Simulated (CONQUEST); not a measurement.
## SiC: 7 runs along one coordinate

System: SiC (8 atoms in the cell).
Method: Kohn-Sham DFT of a periodic cell, PBEsol, PseudoDojo NC PBEsol, no spin polarisation (CONQUEST 1.3).

The 7 runs differ only in the geometry, by an even scaling of the cell at fixed fractional positions. The structure derives from an entry of the Crystallography Open Database.

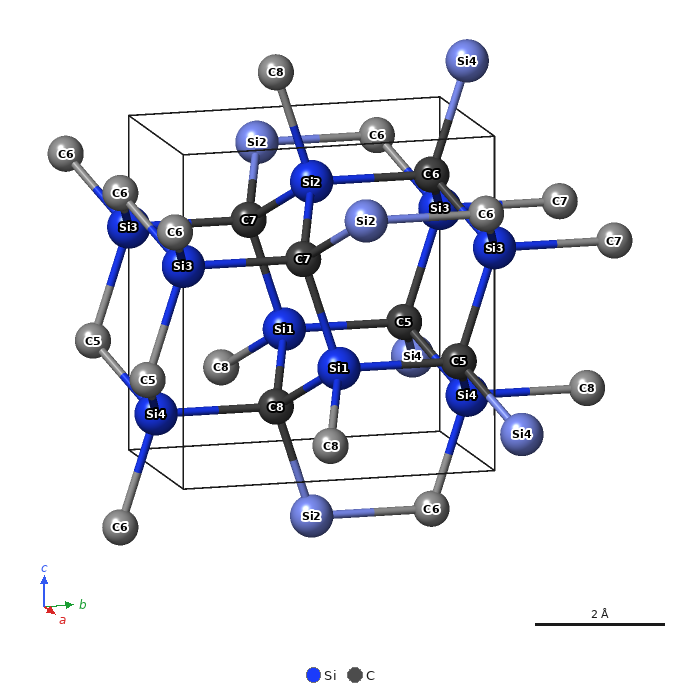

Figure 1. The structure of run 4 (ball-and-stick view of the cell of the calculation, seen slightly off an axis; neighbours outside the cell are drawn fainter; atoms are numbered from 1 in the order of the input). An atom can appear more than once, as a periodic image.

### Input of run 4
```
IO.Title SiC
IO.Coordinates coords.dat
IO.FractionalAtomicCoords T
IO.Iprint 2
IO.Iprint_init 1
General.NumberOfSpecies 2
General.PseudopotentialType hamann
AtomMove.TypeOfRun static
AtomMove.FullStress T
Grid.PointsAlongX 32
Grid.PointsAlongY 48
Grid.PointsAlongZ 60
DM.SolutionMethod diagon
Diag.MPMesh T
Diag.GammaCentred T
Diag.MPMeshX 9
Diag.MPMeshY 5
Diag.MPMeshZ 5
Diag.kT 0.00183747
minE.SCTolerance 1e-6
SC.MaxIters 100
IO.AtomChargeOutput T
%block ChemicalSpeciesLabel
1 28.090 Si
2 12.010 C
%endblock
```

Command:
```bash
OMP_NUM_THREADS=1 Conquest
```

Lattice vectors (Å) and fractional positions of run 4:
```
   3.076000    0.000000    0.000000
   0.000000    5.048000    0.000000
   0.000000    0.000000    5.327788
Si  0.000000  0.500000  0.333333
Si  0.500000  0.500000  0.833333
Si  0.000000  0.000000  0.666667
Si  0.500000  0.000000  0.166667
C   0.000000  0.885000  0.333333
C   0.500000  0.885000  0.833333
C   0.000000  0.385000  0.666667
C   0.500000  0.385000  0.166667
```

Run 3 has the same physical settings and fractional positions; its lattice vectors (Å) are:
```
   3.055355    0.000000    0.000000
   0.000000    5.014120    0.000000
   0.000000    0.000000    5.292030
```

### Results, with one run withheld

| run | volume per atom (Å³) | free energy per atom, from the lowest run given (meV) | pressure (GPa) | gap on the mesh (eV) |
| --- | --- | --- | --- | --- |
| 1 | 9.721 | 42.22 | 18.82 | 1.98 |
| 2 | 9.927 | 21.59 | 13.25 | 2.02 |
| 3 | 10.134 | ? | ? | ? |
| 4 | 10.341 | 1.04 | 3.14 | 2.09 |
| 5 | 10.548 | 0.00 | −1.34 | 2.13 |
| 6 | 10.755 | 4.03 | −4.93 | 2.16 |
| 7 | 10.961 | 12.81 | −8.63 | 2.20 |

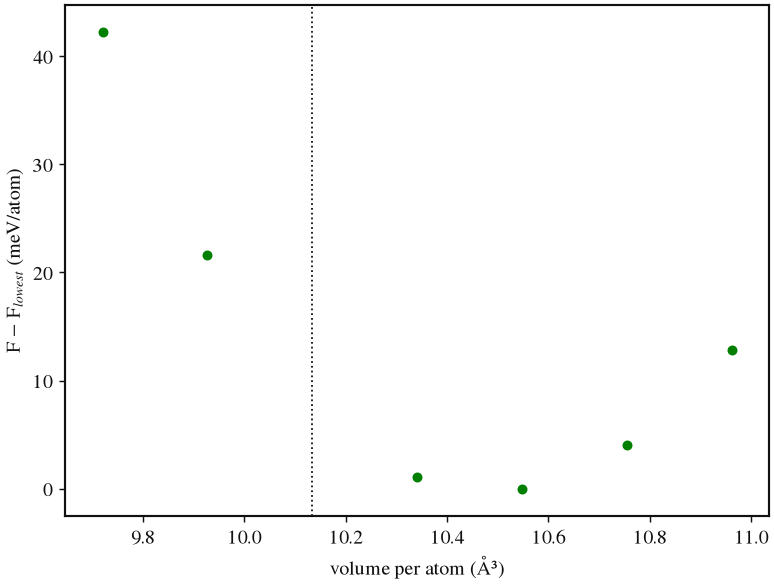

Figure 2. Free energy per atom of the runs given; the dotted line marks run 3.

What should run 3 give?

A cubic polynomial in V^(−2/3) (the Birch–Murnaghan form), fitted to the 6 runs given, misses them by at most 0.05 meV per atom. With x = V^(−2/3) − 0.21042 Å⁻², it reads F = 0.74336 + 1218.6 x + 3.6065e+05 x² + 4.2749e+05 x³ (meV per atom). At run 3 it gives 8.07 meV per atom, and the run itself gives 8.02. The slope of the fit gives a pressure −dF/dV of 7.84 GPa there, and the run prints 7.85 GPa. The fit has its minimum at 10.487 Å³ per atom, where V d²F/dV² gives 212 GPa. Cell shape and fractional positions are held, so this is the stiffness under even scaling; the relaxed bulk modulus wasn't computed. The gap on the mesh goes, without turning, from 1.98 eV in run 1 to 2.20 eV in run 7; run 3 has 2.06 eV. These are gaps of this functional on this mesh, which can miss the band edges; they aren't the measured gap.

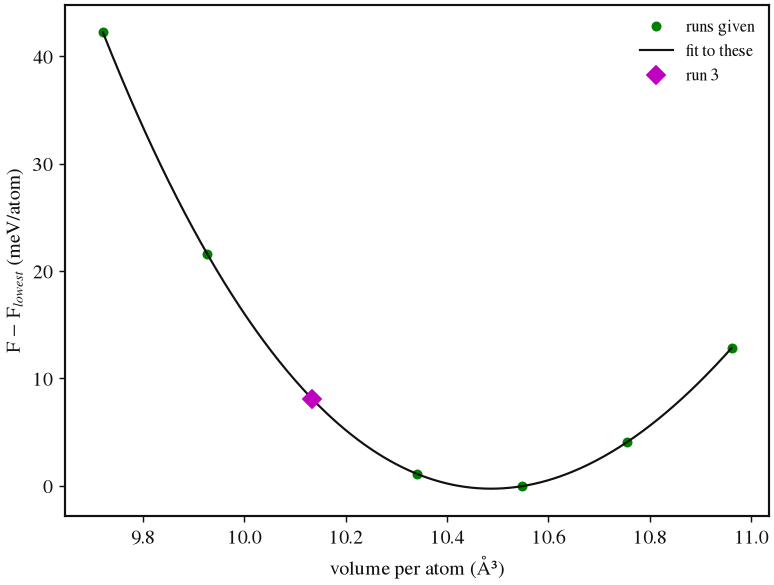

Figure 3. The fit and the withheld run.

### Some lines of the output (run 3)
```
[...]
      Using Fermi-Dirac smearing
          DFT Total Energy                 :       -40.638204780625536 Ha
          DFT Total Energy                 :       -40.954672356652317 Ha
          DFT Total Energy                 :       -40.965070856911723 Ha
          DFT Total Energy                 :       -40.965145332423148 Ha
          DFT Total Energy                 :       -40.965148265838323 Ha
          DFT Total Energy                 :       -40.965148724492394 Ha
          DFT Total Energy                 :       -40.965148731473064 Ha
      |* DFT total energy        =       -40.965148731473064 Ha
    force: Average pressure:      7.85376355 GPa
```

Notes: With a small basis of atomic orbitals these values can differ much from converged plane-wave results.

Time and hardware: 7 timed runs behind this (PBEsol equation of state) needed 3.5 to 4.4 min of wall time each (median 4.1 min), on one thread of Intel Xeon at 2.5 GHz (Skylake/Cascade Lake). The hosts were shared, so the times are rough.
